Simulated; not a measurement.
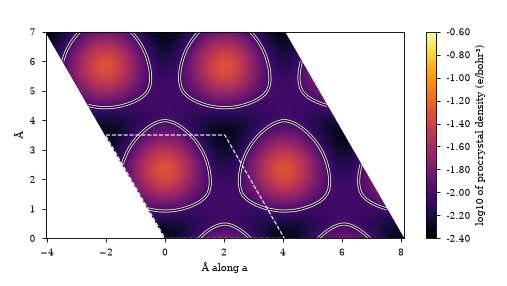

Procrystal electron density of AlGaAs2 in space group P3m1, computed on the section z = 0.792 (parallel to a and b; the dashed line is one cell). It is the sum of the densities of spherically averaged neutral Hartree-Fock atoms, not a self-consistent density. The black line is the 0.01 e/bohr³ contour that bounds the voids. The usual level for crystal voids is 0.002 e/bohr³; this crystal has almost no region below it, so a higher level is used, which marks the interstitial space of lowest density.

The cell is taken from the end point of a relaxation with DFT PBE, scalar-relativistic, plane waves, PAW.

```cif
data_structure
_symmetry_space_group_name_H-M 'P 1'
_symmetry_Int_Tables_number 1
_cell_length_a 4.0460
_cell_length_b 4.0460
_cell_length_c 26.6310
_cell_angle_alpha 90.000
_cell_angle_beta 90.000
_cell_angle_gamma 120.000
_cell_volume 377.55
loop_
_atom_site_label
_atom_site_type_symbol
_atom_site_fract_x
_atom_site_fract_y
_atom_site_fract_z
_atom_site_occupancy
Al1 Al 0.33333 0.66667 0.00056 1
Al2 Al 0.66667 0.33333 0.12528 1
As1 As 0.33333 0.66667 0.09405 1
As2 As 0.66667 0.33333 0.21872 1
Al3 Al 0.33333 0.66667 0.24994 1
Al4 Al 0.66667 0.33333 0.37450 1
As3 As 0.33333 0.66667 0.34337 1
As4 As 0.66667 0.33333 0.46803 1
Ga1 Ga 0.33333 0.66667 0.49987 1
Ga2 Ga 0.66667 0.33333 0.62512 1
As5 As 0.33333 0.66667 0.59356 1
As6 As 0.66667 0.33333 0.71887 1
Ga3 Ga 0.33333 0.66667 0.75046 1
Ga4 Ga 0.66667 0.33333 0.87587 1
As7 As 0.33333 0.66667 0.84421 1
As8 As 0.66667 0.33333 0.96960 1
```

Question: What share of the cell is void by this measure?

Answer: The voids take about 19 % of the cell (70 Å³ of 377.5 Å³) and are bounded by about 200 Å² of surface per cell.

Question: What shape does the empty space take in three dimensions?

Answer: Where they connect, they form a three-dimensional network.

Question: How low does the density fall, and where?

Answer: To about 0.0049 e/bohr³ near 0.00, 0.00, 0.79 (fractional), 2.6 Å from the nearest nucleus.

Question: At what density do the voids first join through the crystal?

Answer: At about 0.0076 e/bohr³, as one-dimensional channels along [001].

Timing: a run of the PBE cell relaxation behind this (16 atoms in its input) needed 3 min on 4 threads of AMD EPYC 7R43 (Zen 3), with a peak memory of 2 GiB. Command: `dft run input.yaml --threads 4 --pin off --max-ram 12288MiB --backend cpu --events-out ev --progress --plain --runs-dir out`. The host was shared with other jobs. The program was a development build.
